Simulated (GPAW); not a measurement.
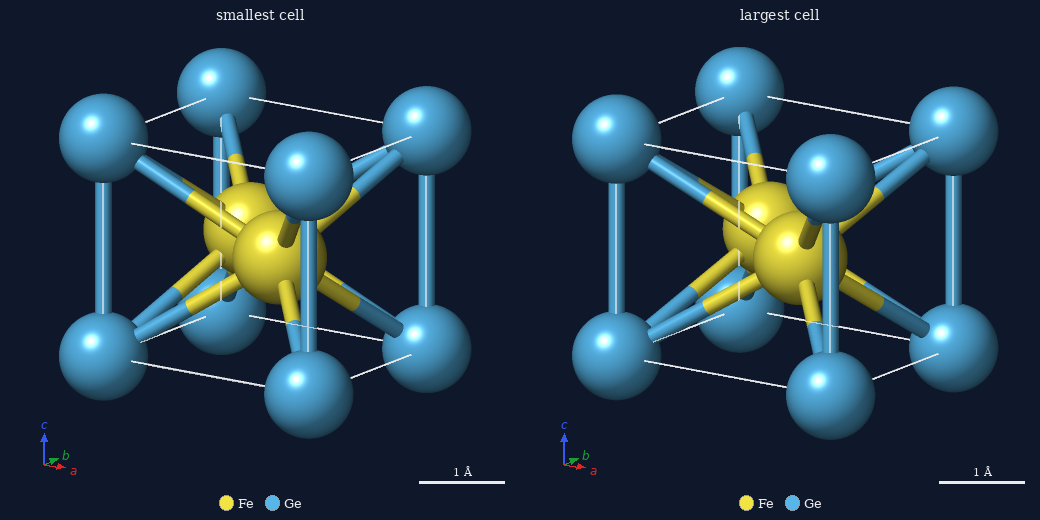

Fe2Ge, AlB₂ type, space group P6/mmm (No. 191), relaxed (cell and atoms, zero pressure) with five choices of dispersion term on top of PBEsol; the smallest and the largest of the relaxed conventional cells are drawn to one scale (sticks follow a distance rule). The start was a structure listed in the Materials Project. It needn't be the stable form of this composition.

Alike in all runs: GPAW 26.7.0; functional PBEsol; potentials PAW data sets generated in the run's folder for this functional; cutoff 600 eV; k mesh 5 × 5 × 7 on the run's cell of 3 atoms; occupations fermi-dirac, width 0.05 eV; collinear spin, ferromagnetic start; no spin-orbit coupling. All runs are metallic.

| level | volume (Å³/atom) | a (Å) | c (Å) | moment (μB/atom) |
| --- | --- | --- | --- | --- |
| D3(BJ) | 11.48 | 3.894 | 2.622 | 0.78 |
| D3 | 12.04 | 4.013 | 2.589 | 1.36 |
| D4 | 12.17 | 4.031 | 2.593 | 1.42 |
| none | ? | ? | ? | ? |
| D3(BJ)-ATM | 12.04 | 4.011 | 2.592 | 1.36 |

Fill in the row of none.

Volume 12.41 Å³/atom; a 4.060 Å; c 2.608 Å; moment 1.48 μB/atom. That is the largest volume of all.

Order the levels by the relaxed volume, smallest first.

D3(BJ) (11.48 Å³/atom), D3 and D3(BJ)-ATM (12.04 Å³/atom), D4 (12.17 Å³/atom), none (12.41 Å³/atom). Rows within a few tenths of a per cent can't be told apart.

Caveat: each step starts from the last one's moments, so a moment once lost doesn't come back; the grids may change between steps; the relaxed volumes lie -13 to -6 % from the starting cell; pairwise dispersion terms can overbind metals strongly.

Timing: 5 timed runs behind this (inputs of 3 atoms) took 2 to 4.9 min of wall time each (median 3 min), on one thread of Arm Neoverse V1. Of these: PBEsol cell relaxation, 2 min; PBEsol+D3 cell relaxation, 2.9 min; PBEsol+D4 cell relaxation, 4 min; PBEsol+D3(BJ) cell relaxation, 4.9 min. The times give a sense of scale, and aren't a controlled comparison. The hosts were shared, so the times are rough.
